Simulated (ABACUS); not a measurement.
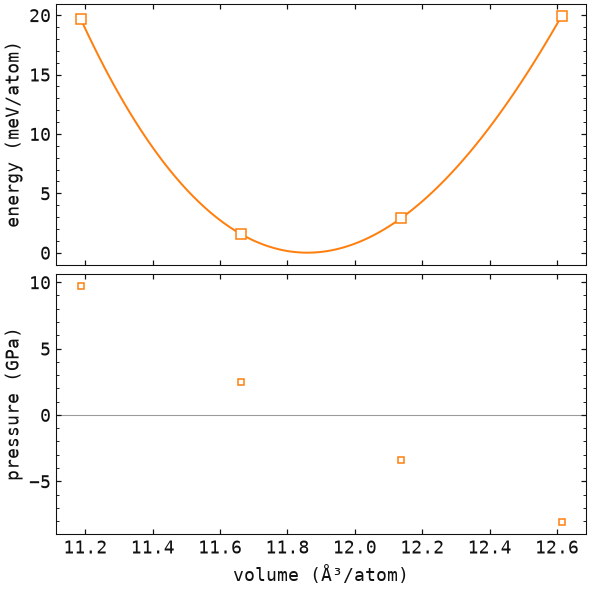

The figure shows the energy and pressure against volume for ZnO, space group P6_3mc (No. 186).

Cell as given: a = 3.249 Å, b = 3.249 Å, c = 5.206 Å, α = 90.00°, β = 90.00°, γ = 120.00°; 4 atoms.

How it was computed, with ABACUS 3.10.1: DFT in plane waves or numerical atomic orbitals with pseudopotentials, no spin polarisation; energies at scaled volumes of the given cell, shape and fractions fixed, counted from the fit's minimum, third-order Birch-Murnaghan fit. Level: r2SCAN.

k mesh 6×6×3; occupations Fermi–Dirac; smearing width 0.05 eV; potentials SG15 ONCV 1.2 PBE; wave cutoff 1320 eV; density cutoff 5279 eV; program settings basis pw.

The numbers behind the figure:

```tsv
volume (Å³/atom)	energy (meV/atom)	pressure (GPa)
11.19	19.70	9.75
11.66	1.57	2.47
12.14	2.92	-3.38
12.61	19.94	-8.10
```

Note: the atomic fractions, and in a volume scan the shape, are frozen while scaling, which makes layered, chain and framework solids too stiff.

Timing: 4 of the runs behind this (r2SCAN equation of state; inputs of 4 atoms) took 84 s to 1.7 min of wall time each, on 4 MPI ranks of Intel Xeon Platinum 8375C (Ice Lake). The hosts were shared with other jobs, which can slow a run.
